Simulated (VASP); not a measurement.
# TiN: optical-spectrum calculation (part 3 of 3)

Continued. System: TiN (2 atoms in the cell). Method: Kohn-Sham DFT of a periodic cell, PBE, VASP PAW PBE potentials, recommended, no spin polarisation (VASP 6.6.1); cutoff 520 eV, 18×18×18 k-mesh, Gaussian smearing of 0.02 eV. The structure derives from an entry of the Crystallography Open Database.

Geometry of the input (Å; fractional positions):
```
0.0000  2.1246  2.1246
2.1246  -0.0000  2.1246
2.1246  2.1246  0.0000
Ti 0.0000  0.0000  0.0000
N  0.5000  0.5000  0.5000
```

**Parts of OUTCAR, continued**
```
  frequency dependent IMAGINARY DIELECTRIC FUNCTION (independent particle, no local field effects) current-current
     E(ev)      X         Y         Z        XY        YZ        ZX
  --------------------------------------------------------------------------------------------------------------
     0.00000   115.83272   115.83272   115.83272     0.00000     0.00000     0.00000
     1.81080     3.07689     3.07689     3.07689    -0.00000    -0.00000     0.00000
     3.62160     6.32220     6.32220     6.32220    -0.00000    -0.00000     0.00000
     5.43239    10.01403    10.01403    10.01403     0.00000     0.00000    -0.00000
     7.24319     6.84467     6.84467     6.84467     0.00000    -0.00000     0.00000
     9.05399     4.90481     4.90481     4.90481     0.00000    -0.00000     0.00000
    10.86479     1.35179     1.35179     1.35179    -0.00000    -0.00000     0.00000
    12.67558     1.75432     1.75432     1.75432    -0.00000     0.00000     0.00000
    14.48638     1.96159     1.96159     1.96159     0.00000     0.00000     0.00000
    16.29718     1.21477     1.21477     1.21477    -0.00000    -0.00000     0.00000
    18.10798     1.63347     1.63347     1.63347     0.00000    -0.00000     0.00000
    19.91877     1.31461     1.31461     1.31461    -0.00000    -0.00000     0.00000
    21.72957     1.00447     1.00447     1.00447    -0.00000    -0.00000    -0.00000
    23.54037     0.44815     0.44815     0.44815    -0.00000    -0.00000     0.00000
    25.35117     0.38967     0.38967     0.38967    -0.00000     0.00000    -0.00000
    27.16196     0.37275     0.37275     0.37275     0.00000     0.00000     0.00000
    28.97276     0.32216     0.32216     0.32216    -0.00000    -0.00000     0.00000
    30.78356     0.18544     0.18544     0.18544     0.00000     0.00000    -0.00000
    32.59436     0.34951     0.34951     0.34951    -0.00000     0.00000    -0.00000
    34.40515     1.52971     1.52971     1.52971     0.00000    -0.00000    -0.00000
    36.21595     3.27961     3.27961     3.27961    -0.00000    -0.00000    -0.00000
    38.02675     1.34962     1.34962     1.34962    -0.00000    -0.00000    -0.00000
    39.83755     0.27426     0.27426     0.27426    -0.00000    -0.00000    -0.00000
    41.64834     0.13698     0.13698     0.13698    -0.00000    -0.00000     0.00000
    43.45914     0.17075     0.17075     0.17075    -0.00000    -0.00000    -0.00000
    45.26994     0.20227     0.20227     0.20227     0.00000     0.00000     0.00000
    47.08074     0.40243     0.40243     0.40243     0.00000     0.00000     0.00000
    48.89153     0.11552     0.11552     0.11552    -0.00000     0.00000     0.00000
    50.70233     0.07121     0.07121     0.07121    -0.00000    -0.00000     0.00000
    52.51313     0.05531     0.05531     0.05531     0.00000     0.00000    -0.00000
    54.32393     0.07115     0.07115     0.07115    -0.00000    -0.00000     0.00000
    56.13472     0.10492     0.10492     0.10492    -0.00000     0.00000    -0.00000
    57.94552     0.07845     0.07845     0.07845    -0.00000    -0.00000    -0.00000
    59.75632     0.05094     0.05094     0.05094     0.00000    -0.00000    -0.00000
    61.56712     0.04135     0.04135     0.04135    -0.00000    -0.00000     0.00000
    63.37791     0.05903     0.05903     0.05903    -0.00000    -0.00000    -0.00000
    65.18871     0.05674     0.05674     0.05674    -0.00000    -0.00000     0.00000
    66.99951     0.05282     0.05282     0.05282    -0.00000    -0.00000    -0.00000
    68.81031     0.04246     0.04246     0.04246    -0.00000    -0.00000     0.00000
    70.62111     0.05323     0.05323     0.05323    -0.00000     0.00000     0.00000
    72.43190     0.04456     0.04456     0.04456     0.00000    -0.00000     0.00000
    74.24270     0.04298     0.04298     0.04298    -0.00000    -0.00000     0.00000
    76.05350     0.03944     0.03944     0.03944     0.00000     0.00000     0.00000
    77.86430     0.03976     0.03976     0.03976    -0.00000    -0.00000    -0.00000
    79.67509     0.04090     0.04090     0.04090    -0.00000    -0.00000    -0.00000
    81.48589     0.04246     0.04246     0.04246     0.00000     0.00000     0.00000
    83.29669     0.03225     0.03225     0.03225     0.00000     0.00000    -0.00000
    85.10749     0.03039     0.03039     0.03039    -0.00000    -0.00000    -0.00000
    86.91828     0.02643     0.02643     0.02643    -0.00000    -0.00000     0.00000
    88.72908     0.03020     0.03020     0.03020    -0.00000    -0.00000     0.00000
    90.53988     0.02022     0.02022     0.02022     0.00000    -0.00000    -0.00000
    92.35068     0.01984     0.01984     0.01984    -0.00000    -0.00000    -0.00000
    94.16147     0.01582     0.01582     0.01582     0.00000     0.00000    -0.00000
    95.97227     0.02242     0.02242     0.02242    -0.00000     0.00000    -0.00000
    97.78307     0.01530     0.01530     0.01530    -0.00000    -0.00000    -0.00000
    99.59387     0.01708     0.01708     0.01708     0.00000     0.00000     0.00000
   101.40466     0.00839     0.00839     0.00839    -0.00000    -0.00000    -0.00000
   103.21546     0.01585     0.01585     0.01585    -0.00000    -0.00000    -0.00000
   105.02626     0.00852     0.00852     0.00852    -0.00000    -0.00000     0.00000
   106.83706     0.00635     0.00635     0.00635    -0.00000    -0.00000     0.00000
   108.64785     0.00584     0.00584     0.00584     0.00000     0.00000     0.00000
   110.45865     0.00533     0.00533     0.00533     0.00000     0.00000    -0.00000
   112.26945     0.00640     0.00640     0.00640     0.00000     0.00000     0.00000
   114.08025     0.00515     0.00515     0.00515     0.00000    -0.00000     0.00000
   115.89104     0.00723     0.00723     0.00723    -0.00000    -0.00000    -0.00000
   117.70184     0.00628     0.00628     0.00628    -0.00000    -0.00000     0.00000
   119.51264     0.00652     0.00652     0.00652     0.00000    -0.00000     0.00000
   121.32344     0.00517     0.00517     0.00517     0.00000     0.00000    -0.00000
   123.13423     0.00792     0.00792     0.00792     0.00000     0.00000    -0.00000
   124.94503     0.00320     0.00320     0.00320    -0.00000    -0.00000     0.00000
   126.75583     0.00320     0.00320     0.00320     0.00000    -0.00000     0.00000
   128.56663     0.00166     0.00166     0.00166    -0.00000    -0.00000    -0.00000
   130.37743     0.00370     0.00370     0.00370    -0.00000     0.00000    -0.00000
   132.18822     0.00313     0.00313     0.00313     0.00000    -0.00000     0.00000
   133.99902     0.00204     0.00204     0.00204     0.00000     0.00000     0.00000
   135.80982     0.00145     0.00145     0.00145     0.00000     0.00000    -0.00000
   137.62062     0.00094     0.00094     0.00094     0.00000     0.00000     0.00000
   139.43141     0.00112     0.00112     0.00112     0.00000     0.00000    -0.00000
   141.24221     0.00124     0.00124     0.00124     0.00000     0.00000     0.00000
   143.05301     0.00069     0.00069     0.00069    -0.00000    -0.00000    -0.00000
   144.86381     0.00055     0.00055     0.00055    -0.00000    -0.00000     0.00000
   146.67460     0.00120     0.00120     0.00120     0.00000    -0.00000     0.00000
   148.48540     0.00017     0.00017     0.00017     0.00000    -0.00000     0.00000
   150.29620     0.00005     0.00005     0.00005     0.00000    -0.00000     0.00000
   152.10700     0.00001     0.00001     0.00001     0.00000    -0.00000    -0.00000
   153.91779     0.00001     0.00001     0.00001     0.00000    -0.00000    -0.00000
   155.72859     0.00001     0.00001     0.00001     0.00000    -0.00000    -0.00000
   157.53939     0.00001     0.00001     0.00001     0.00000    -0.00000    -0.00000
   159.35019     0.00001     0.00001     0.00001     0.00000    -0.00000    -0.00000
   161.16098     0.00001     0.00001     0.00001     0.00000    -0.00000    -0.00000
   162.97178     0.00001     0.00001     0.00001     0.00000    -0.00000    -0.00000
   164.78258     0.00000     0.00000     0.00000     0.00000    -0.00000    -0.00000
   166.59338     0.00000     0.00000     0.00000     0.00000    -0.00000    -0.00000
   168.40417     0.00000     0.00000     0.00000     0.00000    -0.00000    -0.00000
   170.21497     0.00000     0.00000     0.00000     0.00000    -0.00000    -0.00000
   172.02577     0.00000     0.00000     0.00000     0.00000    -0.00000    -0.00000
   173.83657     0.00000     0.00000     0.00000     0.00000    -0.00000    -0.00000
   175.64736     0.00000     0.00000     0.00000     0.00000    -0.00000    -0.00000
   177.45816     0.00000     0.00000     0.00000     0.00000    -0.00000    -0.00000
   179.26896     0.00000     0.00000     0.00000     0.00000    -0.00000    -0.00000

  frequency dependent      REAL DIELECTRIC FUNCTION (independent particle, no local field effects) current-current
     E(ev)        X           Y           Z          XY          YZ          ZX
  --------------------------------------------------------------------------------------------------------------
     0.00000    30.84998    30.84998    30.84998     0.00000     0.00000     0.00000
     1.81080     7.04683     7.04683     7.04683    -0.00000    -0.00000    -0.00000
     3.62160     7.37379     7.37379     7.37379    -0.00000    -0.00000    -0.00000
     5.43239     5.64873     5.64873     5.64873     0.00000     0.00000    -0.00000
     7.24319     0.72762     0.72762     0.72762    -0.00000    -0.00000     0.00000
     9.05399    -2.14272    -2.14272    -2.14272    -0.00000     0.00000    -0.00000
    10.86479    -1.51213    -1.51213    -1.51213    -0.00000     0.00000     0.00000
    12.67558     0.65336     0.65336     0.65336     0.00000     0.00000    -0.00000
    14.48638     0.05751     0.05751     0.05751    -0.00000    -0.00000     0.00000
    16.29718     1.32031     1.32031     1.32031    -0.00000    -0.00000     0.00000
    18.10798     0.09038     0.09038     0.09038     0.00000    -0.00000    -0.00000
    19.91877    -0.17860    -0.17860    -0.17860     0.00000     0.00000     0.00000
    21.72957    -0.10148    -0.10148    -0.10148     0.00000     0.00000    -0.00000
    23.54037     0.17373     0.17373     0.17373     0.00000     0.00000    -0.00000
    25.35117     0.51756     0.51756     0.51756    -0.00000    -0.00000    -0.00000
    27.16196     0.68724     0.68724     0.68724    -0.00000     0.00000     0.00000
    28.97276     0.73300     0.73300     0.73300    -0.00000    -0.00000    -0.00000
    30.78356     1.02798     1.02798     1.02798    -0.00000     0.00000    -0.00000
    32.59436     1.59190     1.59190     1.59190    -0.00000    -0.00000    -0.00000
    34.40515     2.25257     2.25257     2.25257    -0.00000    -0.00000     0.00000
    36.21595     0.61105     0.61105     0.61105     0.00000     0.00000    -0.00000
    38.02675    -0.41013    -0.41013    -0.41013     0.00000    -0.00000     0.00000
    39.83755    -0.37214    -0.37214    -0.37214     0.00000    -0.00000     0.00000
    41.64834     0.17889     0.17889     0.17889     0.00000     0.00000     0.00000
    43.45914     0.40118     0.40118     0.40118     0.00000     0.00000     0.00000
    45.26994     0.48946     0.48946     0.48946     0.00000     0.00000    -0.00000
    47.08074     0.52342     0.52342     0.52342    -0.00000     0.00000    -0.00000
    48.89153     0.41180     0.41180     0.41180     0.00000    -0.00000     0.00000
    50.70233     0.52798     0.52798     0.52798     0.00000     0.00000    -0.00000
    52.51313     0.60857     0.60857     0.60857     0.00000     0.00000    -0.00000
    54.32393     0.67416     0.67416     0.67416    -0.00000    -0.00000     0.00000
    56.13472     0.68663     0.68663     0.68663     0.00000    -0.00000     0.00000
    57.94552     0.66163     0.66163     0.66163     0.00000    -0.00000    -0.00000
    59.75632     0.70504     0.70504     0.70504     0.00000     0.00000     0.00000
    61.56712     0.75431     0.75431     0.75431     0.00000     0.00000    -0.00000
    63.37791     0.77100     0.77100     0.77100     0.00000     0.00000    -0.00000
    65.18871     0.77124     0.77124     0.77124    -0.00000    -0.00000     0.00000
    66.99951     0.78420     0.78420     0.78420     0.00000     0.00000    -0.00000
    68.81031     0.79832     0.79832     0.79832     0.00000     0.00000    -0.00000
    70.62111     0.80079     0.80079     0.80079     0.00000    -0.00000     0.00000
    72.43190     0.81580     0.81580     0.81580    -0.00000     0.00000    -0.00000
    74.24270     0.83323     0.83323     0.83323     0.00000     0.00000    -0.00000
    76.05350     0.82979     0.82979     0.82979     0.00000     0.00000    -0.00000
    77.86430     0.84075     0.84075     0.84075     0.00000    -0.00000    -0.00000
    79.67509     0.84559     0.84559     0.84559     0.00000     0.00000    -0.00000
    81.48589     0.84388     0.84388     0.84388     0.00000    -0.00000     0.00000
    83.29669     0.85679     0.85679     0.85679     0.00000     0.00000    -0.00000
    85.10749     0.86181     0.86181     0.86181     0.00000    -0.00000     0.00000
    86.91828     0.86407     0.86407     0.86407     0.00000     0.00000    -0.00000
    88.72908     0.86743     0.86743     0.86743     0.00000     0.00000    -0.00000
    90.53988     0.87255     0.87255     0.87255     0.00000     0.00000    -0.00000
    92.35068     0.87630     0.87630     0.87630     0.00000     0.00000    -0.00000
    94.16147     0.88309     0.88309     0.88309     0.00000     0.00000    -0.00000
    95.97227     0.88891     0.88891     0.88891     0.00000     0.00000     0.00000
    97.78307     0.88944     0.88944     0.88944     0.00000     0.00000     0.00000
    99.59387     0.89032     0.89032     0.89032     0.00000     0.00000    -0.00000
   101.40466     0.89997     0.89997     0.89997     0.00000    -0.00000     0.00000
   103.21546     0.89980     0.89980     0.89980     0.00000     0.00000    -0.00000
   105.02626     0.90311     0.90311     0.90311     0.00000     0.00000    -0.00000
   106.83706     0.90733     0.90733     0.90733     0.00000    -0.00000    -0.00000
   108.64785     0.91423     0.91423     0.91423     0.00000     0.00000    -0.00000
   110.45865     0.91775     0.91775     0.91775     0.00000     0.00000    -0.00000
   112.26945     0.92051     0.92051     0.92051     0.00000     0.00000    -0.00000
   114.08025     0.92353     0.92353     0.92353     0.00000    -0.00000     0.00000
   115.89104     0.92615     0.92615     0.92615     0.00000     0.00000    -0.00000
   117.70184     0.92700     0.92700     0.92700     0.00000     0.00000    -0.00000
   119.51264     0.93011     0.93011     0.93011     0.00000     0.00000    -0.00000
   121.32344     0.93081     0.93081     0.93081     0.00000     0.00000     0.00000
   123.13423     0.93188     0.93188     0.93188     0.00000    -0.00000    -0.00000
   124.94503     0.93258     0.93258     0.93258     0.00000    -0.00000    -0.00000
   126.75583     0.93602     0.93602     0.93602     0.00000     0.00000    -0.00000
   128.56663     0.93849     0.93849     0.93849     0.00000     0.00000    -0.00000
   130.37743     0.94021     0.94021     0.94021     0.00000     0.00000    -0.00000
   132.18822     0.94170     0.94170     0.94170     0.00000    -0.00000     0.00000
   133.99902     0.94314     0.94314     0.94314     0.00000     0.00000    -0.00000
   135.80982     0.94485     0.94485     0.94485     0.00000     0.00000    -0.00000
   137.62062     0.94664     0.94664     0.94664     0.00000    -0.00000    -0.00000
   139.43141     0.94843     0.94843     0.94843     0.00000     0.00000    -0.00000
   141.24221     0.94985     0.94985     0.94985     0.00000     0.00000    -0.00000
   143.05301     0.95138     0.95138     0.95138     0.00000     0.00000    -0.00000
   144.86381     0.95290     0.95290     0.95290     0.00000     0.00000    -0.00000
   146.67460     0.95339     0.95339     0.95339     0.00000     0.00000    -0.00000
   148.48540     0.95466     0.95466     0.95466     0.00000     0.00000    -0.00000
   150.29620     0.95640     0.95640     0.95640     0.00000     0.00000    -0.00000
   152.10700     0.95770     0.95770     0.95770     0.00000     0.00000    -0.00000
   153.91779     0.95890     0.95890     0.95890     0.00000     0.00000    -0.00000
   155.72859     0.96002     0.96002     0.96002     0.00000     0.00000    -0.00000
   157.53939     0.96107     0.96107     0.96107     0.00000     0.00000    -0.00000
   159.35019     0.96207     0.96207     0.96207     0.00000     0.00000    -0.00000
   161.16098     0.96302     0.96302     0.96302     0.00000     0.00000    -0.00000
   162.97178     0.96393     0.96393     0.96393     0.00000     0.00000    -0.00000
   164.78258     0.96481     0.96481     0.96481     0.00000     0.00000    -0.00000
   166.59338     0.96565     0.96565     0.96565     0.00000     0.00000    -0.00000
   168.40417     0.96645     0.96645     0.96645     0.00000     0.00000    -0.00000
   170.21497     0.96723     0.96723     0.96723     0.00000     0.00000    -0.00000
   172.02577     0.96797     0.96797     0.96797     0.00000     0.00000    -0.00000
   173.83657     0.96869     0.96869     0.96869     0.00000     0.00000    -0.00000
   175.64736     0.96939     0.96939     0.96939     0.00000     0.00000    -0.00000
   177.45816     0.97005     0.97005     0.97005     0.00000     0.00000    -0.00000
   179.26896     0.97070     0.97070     0.97070     0.00000     0.00000    -0.00000
```

**CONTCAR**
```
TiN
   1.00000000000000
     0.0000000000000000    2.1246364449000001    2.1246364449000001
     2.1246364449000001    0.0000000000000000    2.1246364449000001
     2.1246364449000001    2.1246364449000001    0.0000000000000000
  Ti              N
     1     1
Direct
     0.0000000000000000    0.0000000000000000    0.0000000000000000
     0.5000000000000000    0.5000000000000000    0.5000000000000000

  0.00000000E+00  0.00000000E+00  0.00000000E+00
  0.00000000E+00  0.00000000E+00  0.00000000E+00
```

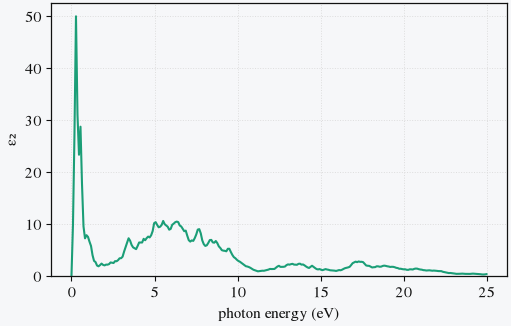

Imaginary part of the dielectric function (first component that the program prints). The highest peak, 50.0, lies at 0.27 eV.

**Results in brief**

| quantity | value |
| --- | --- |
| outcome | converged |
| space group (tolerance 0.01 Å) | Fm-3m (225) |
| electrons treated | 17 |
| free energy | −19.6365 eV |
| gap on the k-point mesh | none (metallic) |
| pressure | −0.02 GPa |
| largest force (length of the vector) | under 0.001 eV/Å |
| hardware | 1 thread of Intel Xeon (Sapphire Rapids), 360 GiB of memory available, shared host |
| wall time | 2.1 min |
| peak memory | 0.36 GiB |

**Remarks**

The cell holds an odd number of electrons but the run has no spin polarisation.
